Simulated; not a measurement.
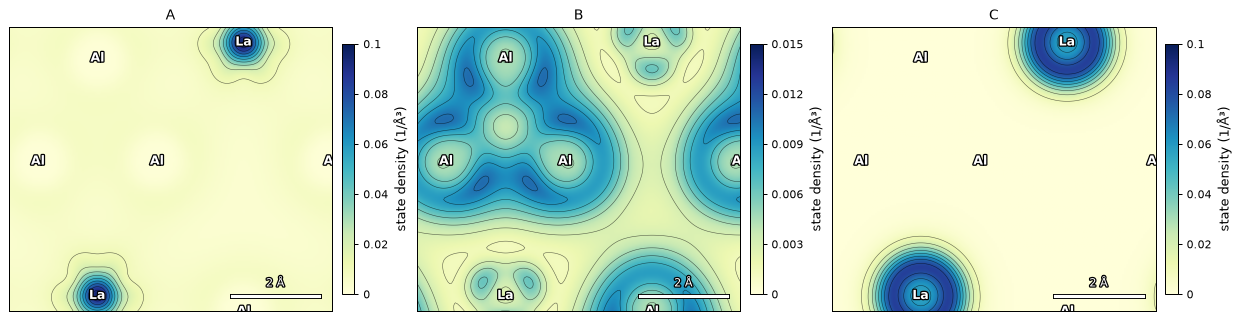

LaAl3: densities of the states in three energy windows, on the (001) plane of the conventional cell.

Space group P6_3/mmc. The cell comes from a database of computed structures, not from a measurement.

These are results of an electronic-structure code, DFT PBE, scalar-relativistic, plane waves, PAW, not measurements.

Core electrons are frozen (PAW), so the fields are smoothed inside the atomic spheres.

Q: The windows, about the Fermi level, are −16.25 to −15.90 eV, −6.1 to −3.0 eV and 0.0 to +1.2 eV. Which panel shows which?

A: Panel A: 0.0 to +1.2 eV, the empty states just over the Fermi level, mainly Al 3p (40 %), La 5d (30 %) and La 4f (20 %) (semilocal functionals place f levels too near the Fermi level).
Panel B: −6.1 to −3.0 eV, the middle third of the occupied valence band, mainly Al 3p (40 %), Al 3s (40 %) and La 5d (15 %).
Panel C: −16.25 to −15.90 eV, a separate group of bands (semicore or deep states), mainly La 5p (95 %).
The characters are Löwdin shares on a minimal set of atomic orbitals. At the bottom of an sp band the diffuse p orbitals of such a set take a share of s-like charge between the atoms, so the p share there is overstated.

Timing: of two timed runs behind this (inputs of 8 atoms), the shorter took 7.3 s of wall time and the longer 32 s, on 2 threads of Arm Neoverse V1. Launch command: `dft run input.yaml --threads 2 --pin off --max-ram 4096MiB --backend cpu --events-out ev --progress --plain --runs-dir out`. The hosts were shared, so the times are rough. The program was a development build.
